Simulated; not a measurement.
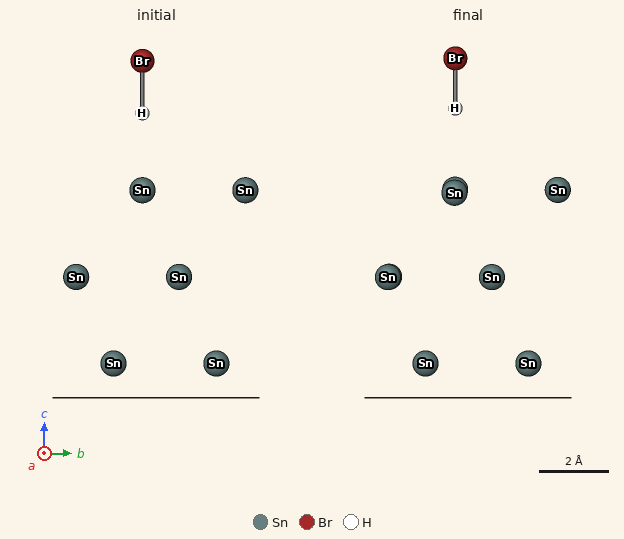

The structure of a slab of composition Sn$_{12}$HBr (cut from the I4/mmm phase) before (left) and after (right) a constrained relaxation, at one scale.

A ball-and-stick model of the cell of the calculation, outlined in the plane, without the vacuum, seen along the a axis.

Case: 1 HBr a cell, inverted, over a top Sn site. The slab is the (1 0 1) face of Sn with HBr on it. 4 atoms are held fixed.

These are results of an electronic-structure code, DFT PBE+D3(BJ), scalar-relativistic, plane waves, PAW, not measurements. (plane-wave cutoff 420 eV; k-point mesh 3 × 3 × 1; occupations gaussian; smearing width 0.1 eV; no spin polarisation; dipole correction; atoms relaxed in a fixed cell; force threshold 0.04 eV/Å; at most 100 steps)

Q: What changed between the two?

A: The energy falls by 45.8 meV per cell of the calculation in 3 accepted moves (4 points after the start). The largest force component goes from 0.85 to 0.012 eV/Å. 1 step only repeated the SCF at the same geometry. The H atom moves most: 0.14 Å at 11° to the normal (+c side). By element the largest moves are H 0.14 Å, Br 0.08 Å, Sn 0.07 Å. The cell doesn't change. Among the contacts that change: Br–H 1.529 → 1.462 Å.

Limits of the set-up: the periodic images lie only 6.5 Å apart, so the values are limited by the cell's size.

The PBE+D3(BJ) relaxation behind this (14 atoms in its input) took 39 s (wall time) on 4 threads of AMD EPYC 9R14 (Zen 4), with a peak memory of 2.1 GiB. Command: `dft run input.yaml --threads 4 --pin off --max-ram 12288MiB --backend cpu --events-out ev --progress --plain --runs-dir out`. The host was shared, and the program was a development build.
